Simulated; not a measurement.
Here is a crystal structure:

```
CELL_PARAMETERS angstrom
3.81719 0.00000 0.00000
-1.90860 3.30578 0.00000
0.00000 0.00000 4.12615
ATOMIC_POSITIONS crystal
Y 0.00000 0.00000 0.00000
Si 0.33333 0.66667 0.50000
Si 0.66667 0.33333 0.50000
```

### Before looking at a picture, describe the arrangement of atoms.

Chemical formula YSi₂. The lattice is primitive hexagonal and the space group P6/mmm (No. 191). The structure is of the kind named AlB₂ type. The cell comprises 1 formula unit: 1 Y, 2 Si. The neighbours of Y are twelve Si at 3.02 Å. Around each Si lie six Y and three Si (3.02 Å to Y, 2.20 Å to Si). The bonds build a three-dimensional framework.

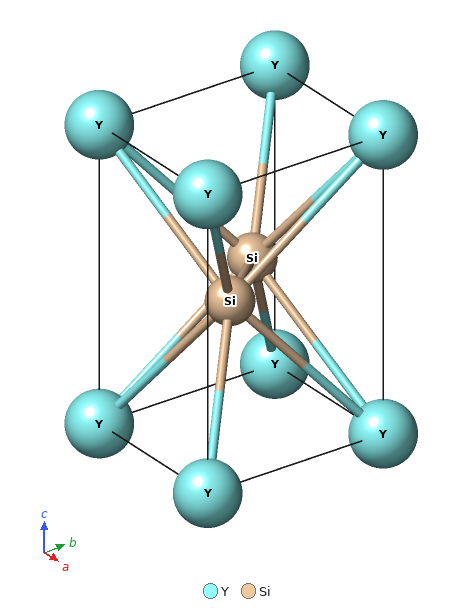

The figure gives a ball-and-stick picture of the atoms, viewed slightly off an axis. The wireframe shows the conventional unit cell.

The structure comes from a structure as deposited in the Crystallography Open Database. The cell was then strained or its atoms displaced on purpose. It was run through an electronic-structure code as a DFT input.

At this level of theory the run's own cell isn't at rest (compressed, at 11 GPa), so its distances can differ from those at equilibrium, the more so the softer the solid.

Time and hardware: the run behind this (3 atoms in its input) took 42 s of wall time on one thread of Arm Neoverse V2, with a peak memory of 0.54 GiB. Launch command: `dft run input.yaml --threads 1 --pin off --max-ram 4096MiB --backend cpu --events-out ev --progress --plain --runs-dir out`. The host was shared, and the program was a development build.
